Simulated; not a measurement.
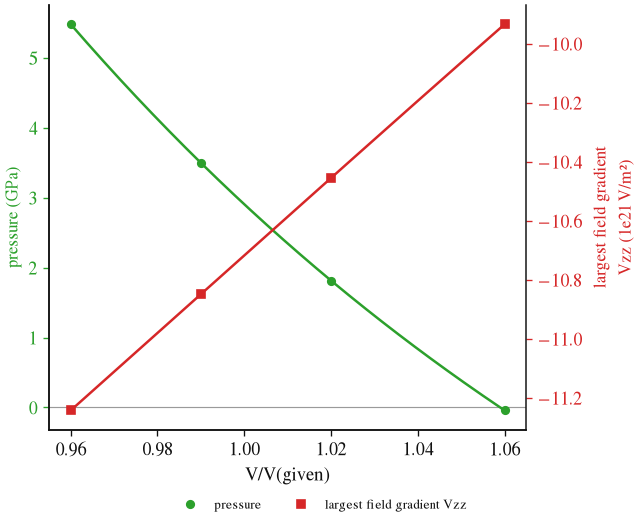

The figure shows the pressure and largest field gradient Vzz against V/V(given) for InSe, space group R3m (No. 160).

Starting cell:
```
In Se
1.0
     2.00000    1.15470    8.31670
    -2.00000    1.15470    8.31670
     0.00000   -2.30940    8.31670
In Se
2 2
Direct
  0.00000 0.00000 0.00000
  0.11220 0.11220 0.11220
  0.61550 0.61550 0.61550
  0.83000 0.83000 0.83000
```

Method: periodic Kohn-Sham DFT of a crystal at fixed atoms, scaled to the stated factor times the given cell; pressure positive in compression. Level: PBE.

- method: all-electron PAW
- relativity: scalar
- k mesh: 7×7×7
- occupations: Fermi–Dirac
- smearing width: 0.01 eV
- nucleus: Gaussian

V(given) is 28.81 Å³/atom.

The numbers behind the figure:

```
V/V(given)  pressure (GPa)  largest field gradient Vzz (1e21 V/m²)
      0.96           5.481                                 -11.243
      0.99           3.498                                 -10.849
      1.02           1.814                                 -10.455
      1.06          -0.043                                  -9.934
```

Keep in mind: field gradient without spin-orbit coupling on heavy atoms; shape and atomic fractions are frozen while scaling, which makes layered, chain and framework solids too stiff.

Time and hardware: 4 timed runs behind this (inputs of 4 atoms) needed 21 to 23 s of wall time each, on one thread of Intel Xeon Platinum 8488C (Sapphire Rapids). Launch command: `dft run input.yaml --threads 1 --pin off --max-ram 4096MiB --backend cpu --events-out ev --progress --plain --runs-dir out`. The hosts were shared, and the program was a development build.
